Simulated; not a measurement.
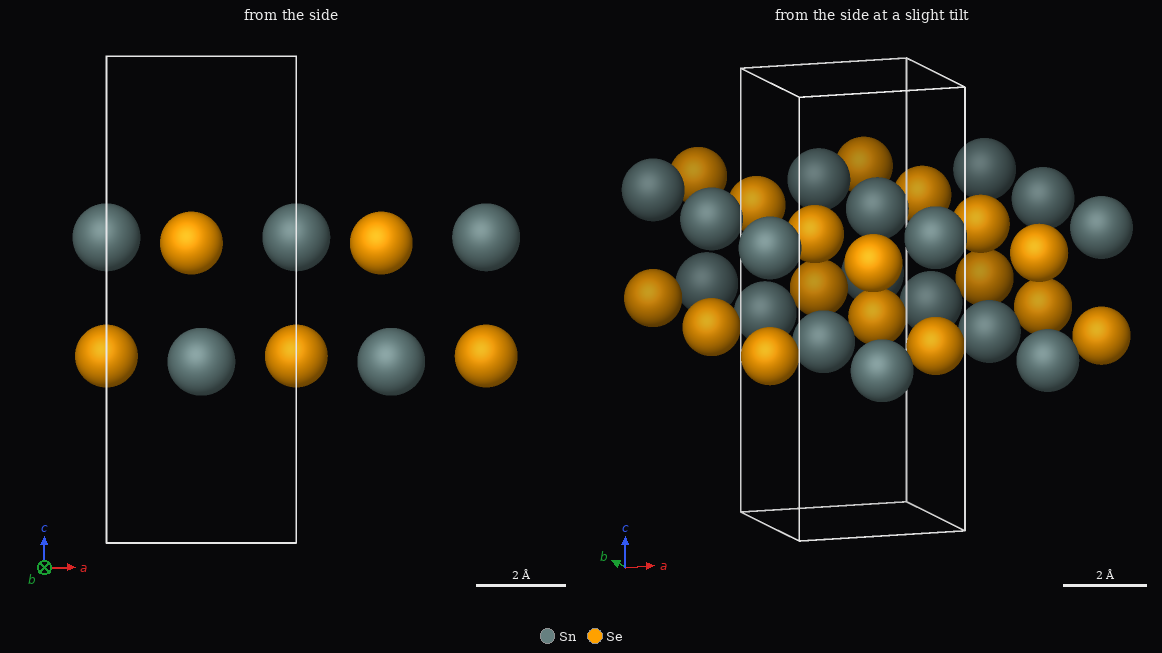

A spheres-only picture of a periodic sheet, seen from the side and from the side at a slight tilt. The surface normal points up in side views; the box is the simulation cell. 2×3 cells are drawn in the plane, with atoms at the edges repeated.

The cell holds 2 Sn, 2 Se.

What is exposed at the top and at the bottom?

Answer. The top face ends in Se and Sn, the bottom face in Se and Sn. The two faces are alike.

What is the slab's thickness, atom centre to atom centre?

Answer. About 2.8 Å from the lowest to the highest atom, with about 8 Å of vacuum to the next image.

Count the planes and say what each contains, starting at the top.

Answer. Two planes: SnSe / SnSe.

The cell started as a structure listed in the Materials Project. The cell was then strained or its atoms displaced on purpose. A calculation with the program used it as input.

Timing: the LDA single point behind this (4 atoms in its input) needed 32 s on one thread of Intel Xeon Platinum 8488C (Sapphire Rapids), with a peak memory of 0.61 GiB. The host was shared, and the program was a development build.
